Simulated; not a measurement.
# TiO: single-point calculation (part 2 of 2)

TiO (slab, 34 atoms in the cell); DFT PBE, scalar-relativistic, plane waves, PAW, no spin polarisation; cutoff 420 eV, 7×5×1 k-mesh, Gaussian smearing of 0.1 eV. The structure derives from an entry of the Crystallography Open Database. It belongs to a series of runs on one base structure; here: (1 1 1) slab cut from the bulk.

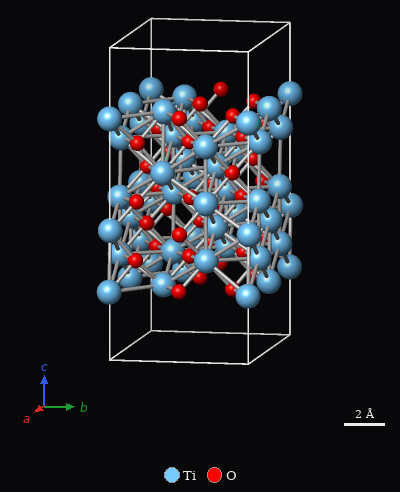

*The input geometry (ball-and-stick view of the 2 × 1 repeat of the cell, with the vacuum cut short, seen slightly off an axis). An atom can appear more than once, as a periodic image.*

Output, continued
```
  k-point 0: bands = ["-53.7312", "-53.7312", "-53.7136", "-53.7136", "-53.5725", "-53.5691", "-53.5431", "-53.5224", "-53.4496", "-53.4481", "-53.3839", "-53.3760", "-53.3621", "-53.3576", "-53.0008", "-53.0007", "-52.9021", "-30.2569", "-30.2507", "-30.2186", "-30.2074", "-30.1637", "-30.1406", "-30.1390", "-30.1330", "-30.0719", "-30.0589", "-30.0528", "-30.0351", "-30.0341", "-29.9986", "-29.9982", "-29.9835", "-29.9790", "-29.9643", "-29.9417", "-29.9270", "-29.9086", "-29.8868", "-29.8789",
      "-29.8738", "-29.8426", "-29.8399", "-29.8004", "-29.7833", "-29.7786", "-29.7581", "-29.7411", "-29.7198", "-29.7075", "-29.6420", "-29.6339", "-29.6207", "-29.5751", "-29.5420", "-29.5360", "-29.4880", "-29.4399", "-29.4362", "-29.4231", "-29.3783", "-29.3483", "-29.3337", "-29.3182", "-29.2752", "-28.9189", "-28.9174", "-28.7615", "-16.8392", "-16.5142", "-16.2354", "-16.1359", "-16.0922", "-16.0257", "-16.0060", "-15.9797", "-15.9582", "-15.9157", "-15.7068", "-15.6537",
      "-15.5814", "-14.0692", "-14.0675", "-13.9458", "-13.9457", "-3.6031", "-3.5907", "-3.4050", "-3.3573", "-3.2894", "-3.2586", "-3.2292", "-3.0635", "-3.0436", "-2.9935", "-2.9447", "-2.9111", "-2.7926", "-2.7474", "-2.6591", "-2.6100", "-2.5572", "-2.5010", "-2.3955", "-2.3245", "-2.3153", "-2.2626", "-2.2524", "-2.1143", "-2.1141", "-2.0659", "-2.0641", "-1.8917", "-1.8603", "-1.7972", "-1.6575", "-1.3866", "-1.2762", "-1.0713", "-1.0162",
      "-0.8221", "-0.7237", "-0.6358", "-0.4088", "-0.3981", "-0.3288", "-0.1576", "-0.1075", "-0.1072", "-0.0630", "0.1395", "0.1653", "0.2554", "0.2780", "0.6019", "0.6297", "1.5317", "2.1147", "2.4530", "2.8189", "2.8980", "3.2956", "3.4775", "3.5031", "3.5702", "3.6341", "3.6765", "3.7250", "3.7559", "3.7691", "4.0347", "4.0829", "4.1882", "4.2196", "4.2858", "4.3835", "4.3929", "4.4917", "4.6662", "4.7829",
      "4.8395", "4.8750", "4.8946", "4.9760", "4.9798", "5.0549", "5.0977", "5.1346", "5.1767", "5.2070", "5.2357", "5.2783", "5.3248", "5.3379", "5.3888", "5.4407", "5.4511", "5.5082", "5.5982", "5.6066", "5.6744", "5.7626", "5.7698", "5.8118", "5.8513", "5.8796", "5.9291"]
  k-point 1: bands = ["-53.7310", "-53.7310", "-53.7138", "-53.7138", "-53.5720", "-53.5692", "-53.5426", "-53.5234", "-53.4498", "-53.4481", "-53.3837", "-53.3760", "-53.3622", "-53.3574", "-53.0008", "-53.0007", "-52.9021", "-30.2568", "-30.2517", "-30.2289", "-30.2032", "-30.1676", "-30.1478", "-30.1377", "-30.1202", "-30.0746", "-30.0700", "-30.0482", "-30.0416", "-30.0274", "-30.0072", "-29.9979", "-29.9871", "-29.9726", "-29.9588", "-29.9397", "-29.9285", "-29.9151", "-29.8774", "-29.8712",
      "-29.8656", "-29.8357", "-29.8329", "-29.8021", "-29.7855", "-29.7802", "-29.7670", "-29.7506", "-29.7214", "-29.7078", "-29.6395", "-29.6317", "-29.6150", "-29.5658", "-29.5489", "-29.5242", "-29.4895", "-29.4474", "-29.4393", "-29.4218", "-29.3794", "-29.3489", "-29.3360", "-29.3199", "-29.2752", "-28.9199", "-28.9185", "-28.7624", "-16.7954", "-16.4968", "-16.2702", "-16.1926", "-16.0804", "-16.0649", "-16.0455", "-16.0054", "-15.9270", "-15.8874", "-15.6717", "-15.6360",
      "-15.5703", "-14.0712", "-14.0697", "-13.9431", "-13.9428", "-3.7791", "-3.7530", "-3.4643", "-3.3342", "-3.3019", "-3.2006", "-3.1568", "-3.0895", "-3.0410", "-2.9295", "-2.8902", "-2.8213", "-2.7800", "-2.6538", "-2.6136", "-2.5849", "-2.5828", "-2.4780", "-2.4280", "-2.3724", "-2.3524", "-2.2704", "-2.2168", "-2.2061", "-2.1264", "-2.0573", "-1.9549", "-1.8546", "-1.8077", "-1.6820", "-1.6280", "-1.4234", "-1.2485", "-1.1289", "-1.0032",
      "-0.8631", "-0.7833", "-0.6939", "-0.4491", "-0.3864", "-0.3652", "-0.1576", "-0.1361", "-0.1018", "-0.0501", "0.1359", "0.1510", "0.2957", "0.3082", "0.5875", "0.5978", "1.6259", "2.1150", "2.5547", "2.7490", "2.9730", "3.2420", "3.4586", "3.4736", "3.5526", "3.6055", "3.7114", "3.7361", "3.7814", "3.8122", "4.0571", "4.1036", "4.1547", "4.2219", "4.3019", "4.3781", "4.4088", "4.4703", "4.5412", "4.6558",
      "4.7702", "4.8337", "4.8592", "4.9341", "4.9797", "5.0160", "5.0544", "5.1343", "5.1645", "5.2382", "5.2889", "5.3172", "5.3510", "5.3715", "5.4063", "5.4612", "5.4943", "5.5527", "5.5889", "5.6251", "5.6797", "5.7287", "5.7446", "5.8123", "5.8366", "5.8949", "5.9487"]
  k-point 2: bands = ["-53.7308", "-53.7307", "-53.7140", "-53.7140", "-53.5710", "-53.5695", "-53.5417", "-53.5251", "-53.4502", "-53.4482", "-53.3834", "-53.3760", "-53.3623", "-53.3571", "-53.0008", "-53.0007", "-52.9021", "-30.2624", "-30.2510", "-30.2331", "-30.2029", "-30.1731", "-30.1563", "-30.1318", "-30.1129", "-30.0897", "-30.0722", "-30.0453", "-30.0415", "-30.0207", "-30.0125", "-29.9969", "-29.9813", "-29.9759", "-29.9591", "-29.9423", "-29.9331", "-29.9105", "-29.8735", "-29.8544",
      "-29.8452", "-29.8309", "-29.8206", "-29.8022", "-29.7978", "-29.7843", "-29.7791", "-29.7587", "-29.7276", "-29.7087", "-29.6376", "-29.6330", "-29.5936", "-29.5606", "-29.5465", "-29.5133", "-29.4877", "-29.4627", "-29.4446", "-29.4220", "-29.3806", "-29.3518", "-29.3395", "-29.3219", "-29.2751", "-28.9212", "-28.9204", "-28.7638", "-16.6790", "-16.5095", "-16.3605", "-16.2449", "-16.1279", "-16.0723", "-16.0497", "-16.0136", "-15.9357", "-15.8556", "-15.6426", "-15.6111",
      "-15.5402", "-14.0741", "-14.0733", "-13.9388", "-13.9384", "-3.9673", "-3.8838", "-3.5262", "-3.3896", "-3.3274", "-3.2153", "-3.1391", "-3.0358", "-2.9308", "-2.9185", "-2.8519", "-2.7774", "-2.6950", "-2.6095", "-2.5901", "-2.5707", "-2.5303", "-2.4924", "-2.4566", "-2.4162", "-2.3613", "-2.3212", "-2.2236", "-2.1571", "-2.0532", "-1.9797", "-1.8770", "-1.7880", "-1.6705", "-1.6213", "-1.5071", "-1.3989", "-1.2665", "-1.2497", "-1.1065",
      "-0.9353", "-0.8884", "-0.7572", "-0.4520", "-0.4379", "-0.3973", "-0.2120", "-0.1877", "-0.0355", "-0.0227", "0.1209", "0.1339", "0.3516", "0.3568", "0.5401", "0.5875", "1.7697", "2.1155", "2.6905", "2.7615", "3.0128", "3.1855", "3.3774", "3.5051", "3.5325", "3.5826", "3.7031", "3.7606", "3.8211", "3.8455", "3.9158", "4.1404", "4.1741", "4.2472", "4.2868", "4.3167", "4.3962", "4.4273", "4.5248", "4.6104",
      "4.6688", "4.6968", "4.8289", "4.8957", "4.9679", "5.0304", "5.0440", "5.1597", "5.1913", "5.2182", "5.2580", "5.3487", "5.3548", "5.4152", "5.4626", "5.4915", "5.5083", "5.5459", "5.5621", "5.6192", "5.6692", "5.7239", "5.7648", "5.7943", "5.8265", "5.8545", "5.9608"]
  k-point 17: bands = ["-53.7259", "-53.7259", "-53.7154", "-53.7154", "-53.5735", "-53.5725", "-53.5365", "-53.5240", "-53.4405", "-53.4401", "-53.3946", "-53.3862", "-53.3619", "-53.3594", "-53.0018", "-53.0017", "-52.9032", "-30.2743", "-30.2658", "-30.2130", "-30.1938", "-30.1572", "-30.1472", "-30.1375", "-30.0977", "-30.0798", "-30.0640", "-30.0603", "-30.0427", "-30.0265", "-30.0049", "-29.9885", "-29.9739", "-29.9582", "-29.9521", "-29.9464", "-29.9383", "-29.9092", "-29.8940", "-29.8867",
      "-29.8669", "-29.8358", "-29.8171", "-29.7985", "-29.7958", "-29.7715", "-29.7602", "-29.7365", "-29.7242", "-29.6796", "-29.6489", "-29.6352", "-29.6300", "-29.5785", "-29.5288", "-29.4976", "-29.4719", "-29.4510", "-29.4448", "-29.4163", "-29.3863", "-29.3736", "-29.3530", "-29.3419", "-29.3193", "-28.9189", "-28.9174", "-28.7615", "-16.4865", "-16.3228", "-16.2876", "-16.2039", "-16.1856", "-16.1546", "-16.0634", "-16.0496", "-15.9529", "-15.8821", "-15.7215", "-15.7012",
      "-15.5974", "-14.0758", "-14.0746", "-13.9411", "-13.9407", "-3.7889", "-3.7494", "-3.5797", "-3.4832", "-3.4137", "-3.3632", "-3.1820", "-3.1557", "-3.0900", "-2.9889", "-2.9277", "-2.8252", "-2.7725", "-2.6695", "-2.5942", "-2.5207", "-2.4821", "-2.4507", "-2.3729", "-2.2835", "-2.1766", "-2.1563", "-2.0390", "-2.0315", "-1.8921", "-1.8026", "-1.7399", "-1.7076", "-1.6546", "-1.5851", "-1.5432", "-1.4694", "-1.4539", "-1.4076", "-1.2804",
      "-1.0988", "-0.9286", "-0.8131", "-0.4757", "-0.2943", "-0.2621", "-0.1110", "-0.0743", "-0.0318", "-0.0302", "0.1041", "0.1235", "0.1909", "0.2161", "0.5924", "0.6382", "1.8805", "2.1778", "2.6046", "2.6275", "2.7583", "2.9001", "3.0522", "3.1937", "3.2560", "3.3090", "3.5009", "3.6874", "3.7581", "3.8945", "3.9401", "3.9665", "4.1558", "4.1786", "4.2150", "4.3748", "4.4419", "4.5018", "4.5831", "4.6263",
      "4.7008", "4.7222", "4.7755", "4.8846", "4.9053", "4.9754", "5.0373", "5.1293", "5.1500", "5.2411", "5.3109", "5.3779", "5.4495", "5.4754", "5.5103", "5.5971", "5.6090", "5.6761", "5.7015", "5.7624", "5.8024", "5.8510", "5.8996", "5.9159", "5.9478", "6.0031", "6.0391"]
```

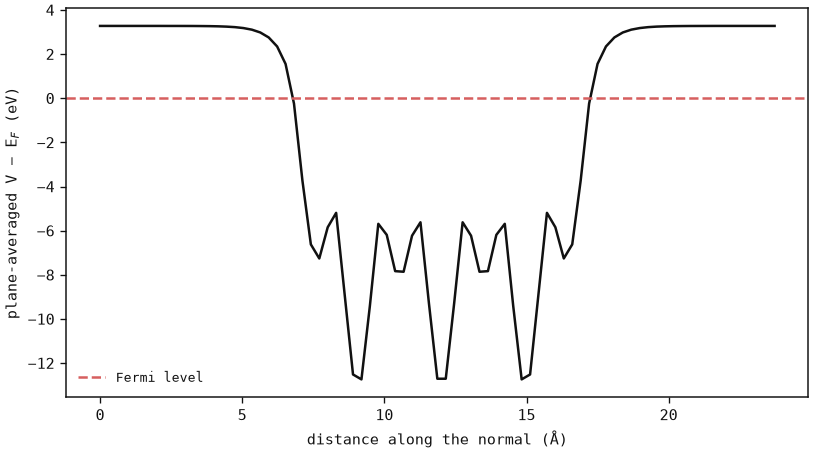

*Plane average of the electrostatic potential energy of an electron across the cell, from the Fermi level.*

The vacuum level lies 3.28 eV above the Fermi level.

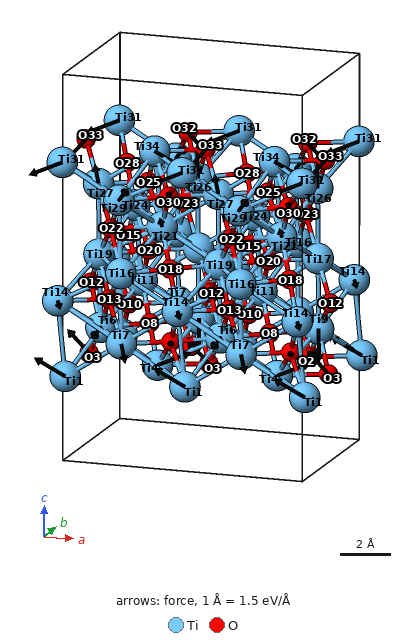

*Forces on the atoms as black arrows (ball-and-stick view of the 2 × 1 repeat of the cell, with the vacuum cut short, seen slightly off an axis; atoms are numbered from 1 in the order of the input); the smallest are left out.*

The largest act on Ti1, Ti34 (2.26 eV/Å); Ti4, Ti31 (2.21 eV/Å); O3, O32 (2.20 eV/Å); Ti9, Ti26 (2.09 eV/Å), among others. The geometry is not a stationary point of this energy.

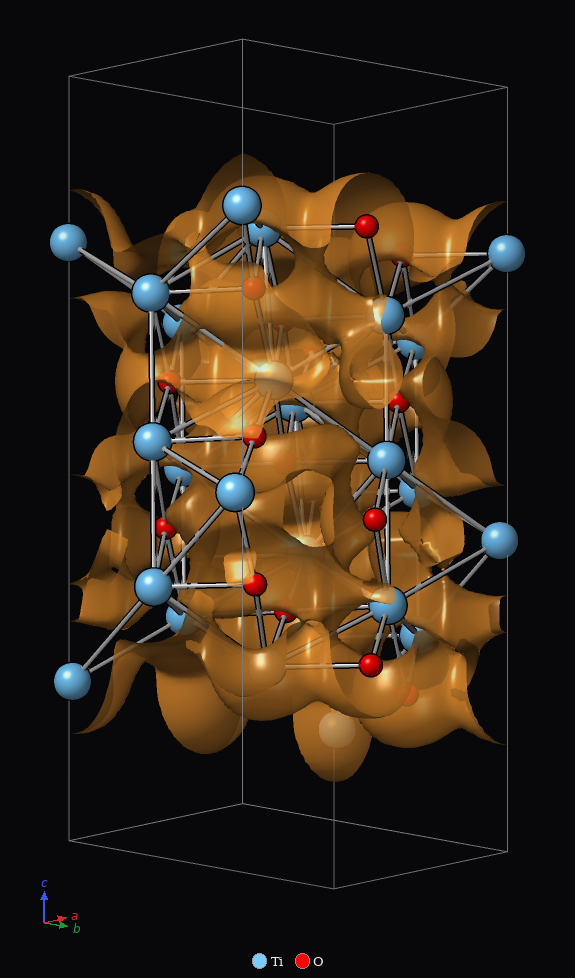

*Isosurface of the valence charge density (pseudo) at 0.2 e/Å³ (orange), seen at an oblique angle. Sticks mark near contacts.*

At this value the density is joined into sheets; it holds about 95 % of the electrons treated as valence (semicore included). On the grid the lowest density along these lines, outside the cores, is 0.6 e/Å³ (Ti–O, 1.99 Å), 0.25 e/Å³ (Ti–Ti, 2.77 Å), 0.51 e/Å³ (Ti–O, 2.06 Å) and 0.44 e/Å³ (Ti–O, 2.12 Å). The fields are those of the smooth PAW valence density.

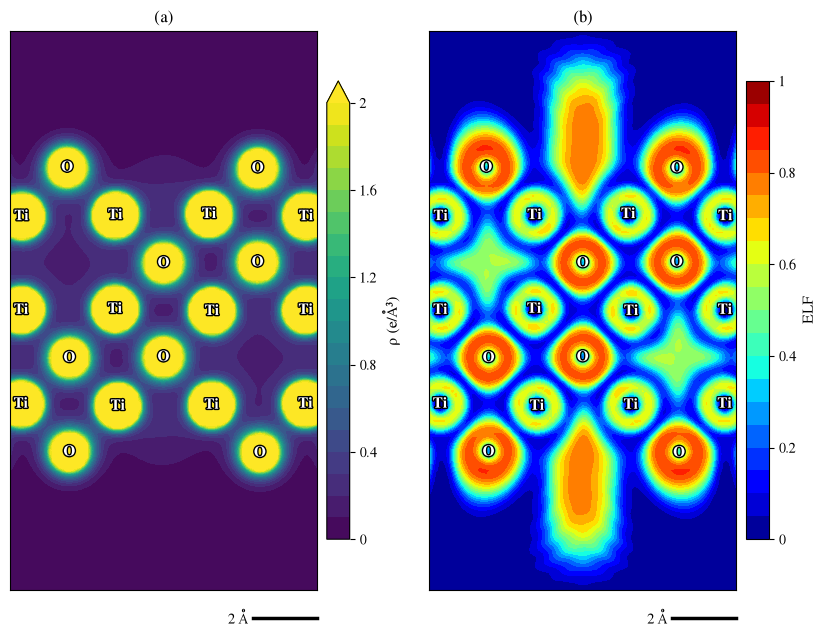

*(a) valence pseudo-density; (b) ELF on the (110) plane of the calculation cell, a cut from vacuum to vacuum.*

The section cuts through O and Ti sites. Ti–O (2.09 Å): ρ is about 0.53 e/Å³ halfway; the ELF is about 0.20 at the midpoint (a polar contact without a shared pair, in a metal). Ti–O (2.12 Å): the density is about 0.44 e/Å³ at the midpoint; the ELF is about 0.10 at the midpoint (no shared pair; the contact is polar). Ti–Ti (2.92 Å): the density is about 0.21 e/Å³ at the midpoint; the ELF is about 0.25 at the midpoint; no localised pair between them. Ti–Ti (2.92 Å): the density is about 0.21 e/Å³ at the midpoint; the ELF is about 0.25 at the midpoint (no shared electron pair). The density dies away to nearly zero in the vacuum. The strong features right at Ti lie inside the PAW spheres (semicore, d or f shells) and say nothing about bonding.

Timing: the PBE single point behind this (34 atoms in its input) needed 3.2 min (wall time) on 4 threads of Arm Neoverse V2, with a peak memory of 4.2 GiB. Launch command: `dft run input.yaml --threads 4 --pin off --max-ram 10240MiB --backend cpu --events-out ev --progress --plain --runs-dir out`. The host was shared, so the time is rough. The program was a development build.
